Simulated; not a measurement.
Consider TiGe2 (slab).

Input file:

```
crystal:
  lattice:
    - [4.9859614392, 0.0, 0.0]
    - [-2.4929807196, 4.2549603194, 0.0]
    - [0.0, 0.0, 23.5528241657]
  atoms:
    - { symbol: Ti, position: [0.0, 0.5, 0.3608909038] }
    - { symbol: Ge, position: [0.6681323722, 0.8362647445, 0.3608909038] }
    - { symbol: Ge, position: [0.3318676278, 0.1637352555, 0.3608909038] }
    - { symbol: Ti, position: [0.5, 0.0, 0.4536303013] }
    - { symbol: Ge, position: [0.8318676278, 0.6637352555, 0.4536303013] }
    - { symbol: Ge, position: [0.1681323722, 0.3362647445, 0.4536303013] }
    - { symbol: Ti, position: [0.5, 0.5, 0.5463696987] }
    - { symbol: Ge, position: [0.1681323722, 0.8362647445, 0.5463696987] }
    - { symbol: Ge, position: [0.8318676278, 0.1637352555, 0.5463696987] }
    - { symbol: Ti, position: [0.0, 0.0, 0.6391090962] }
    - { symbol: Ge, position: [0.3318676278, 0.6637352555, 0.6391090962] }
    - { symbol: Ge, position: [0.6681323722, 0.3362647445, 0.6391090962] }
basis:
  ecutwfc: 420
kpoints:
  mp_grid: { grid: [7, 7, 1] }
hamiltonian:
  xc: pbe
  dispersion: d3bj
scf:
  occupations: { method: gaussian, width: 0.1 }
output:
  forces: true
  eigenvalues: true
  write_density: true
  write_potential: true
  elf: true
  volumetric_format: npy
relax:
  adjacent_minimum: "off"
  f_tol: 0.03
  max_steps: 70
  constraints: [{ sites: [0, 1, 2, 3, 4, 5] }]
efield:
  axis: 3
  dipole_correction: true
  ramp_width: 0.04
```

Command:

```sh
dft run input.yaml --threads 2 --pin off --max-ram 5120MiB --backend cpu --events-out ev --progress --plain --runs-dir out
```

The fields are those of the run's last geometry, not of the input's.

Relaxed with some atoms held in place (force components of up to 0.6 eV/Å remain on those); computed without spin polarisation.

These are results of DFT PBE+D3(BJ), scalar-relativistic, plane waves, PAW, not measurements.

Question: Predict the valence pseudo-density and electron localisation function between the atoms.

Answer: Ti–Ge (2.56 Å): ρ at the midpoint is about 0.34 e/Å³; the ELF is about 0.40 at the midpoint.
Ge–Ge (2.71 Å): ρ is about 0.31 e/Å³ halfway; the ELF reaches about 0.55 near the midpoint.
Ti–Ge (2.72 Å): the density is about 0.27 e/Å³ at the midpoint; the ELF is about 0.40 at the midpoint.

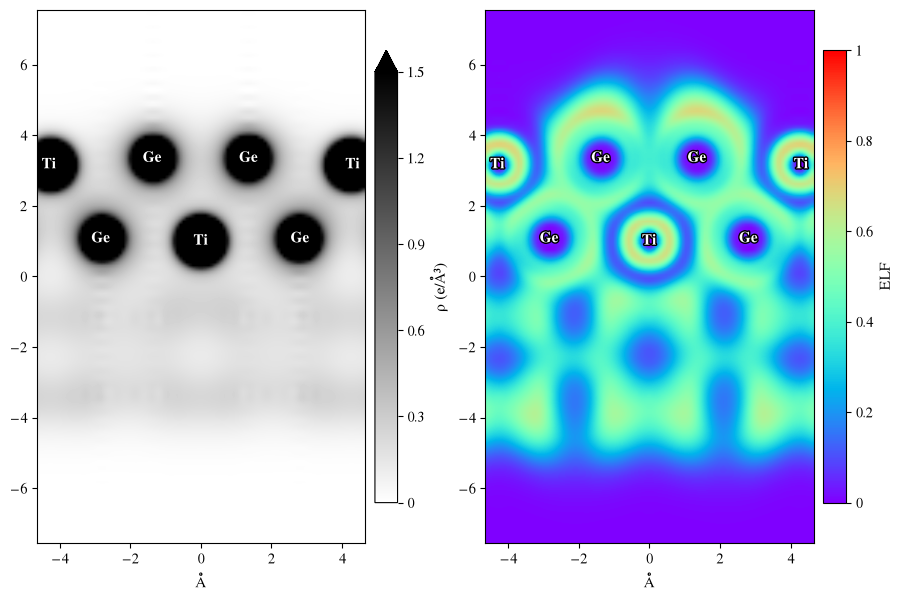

Computed valence pseudo-density and electron localisation function on the (110) plane of the calculation cell, a cut from vacuum to vacuum, in this order. 

Core electrons are frozen (PAW), and the valence fields are smoothed inside the atomic spheres.

Timing: a run of the PBE+D3(BJ) relaxation behind this (12 atoms in its input) took 4.4 min of wall time on 2 threads of Intel Xeon Platinum 8488C (Sapphire Rapids), with a peak memory of 1.4 GiB. The host was shared with other jobs. The program was a development build.
